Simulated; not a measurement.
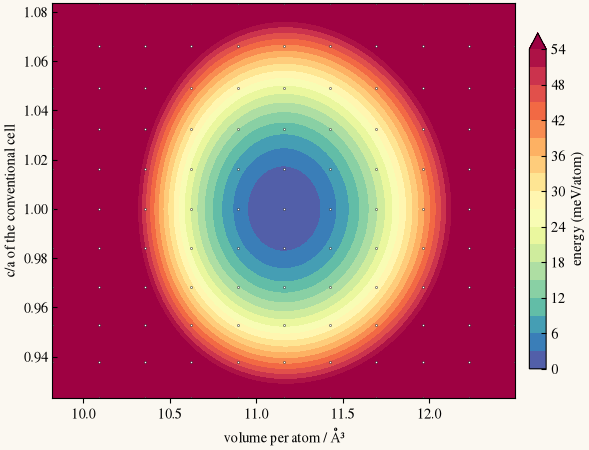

ZrO2 (Fm-3m, No. 225; 3 atoms in the cell). The energy is mapped over volume and the cell's shape. First axis: volume per atom. Second axis: c/a of the conventional cell. Nothing is relaxed (symmetry fixes all fractional coordinates). The grid has 11 × 11 points. Points are written as (first, second). Energies: meV/atom, counted from the lowest grid point. The calculation used DFT PBE, scalar-relativistic, plane waves, PAW. Settings: cutoff 520 eV, k-mesh 8×8×8, gaussian smearing 0.05 eV, no spin polarisation.

The picture shows filled contours, dots at the grid points, one colour for all values above the top of the scale. Between grid points the surface is interpolated.

> Estimate the position of the minimum and the force constants in these coordinates.

The interpolated minimum is at volume per atom ≈ 11.160 Å³, c/a of the conventional cell ≈ 1.000. The curvatures there are about 0.4 eV/(Å³)² and 59 eV, with a cross term of about 0 eV/Å³ (per cell of 3 atoms). Round the minimum the two coordinates are nearly uncoupled.

The run behind this (3 atoms in its input) took 3.9 min on one thread of Arm Neoverse V2. Command: `dft run input.yaml --threads 1 --pin off --max-ram 2048MiB --backend cpu --events-out ev --progress --plain --runs-dir out`. The host was shared, so the time is rough. The program was a development build.
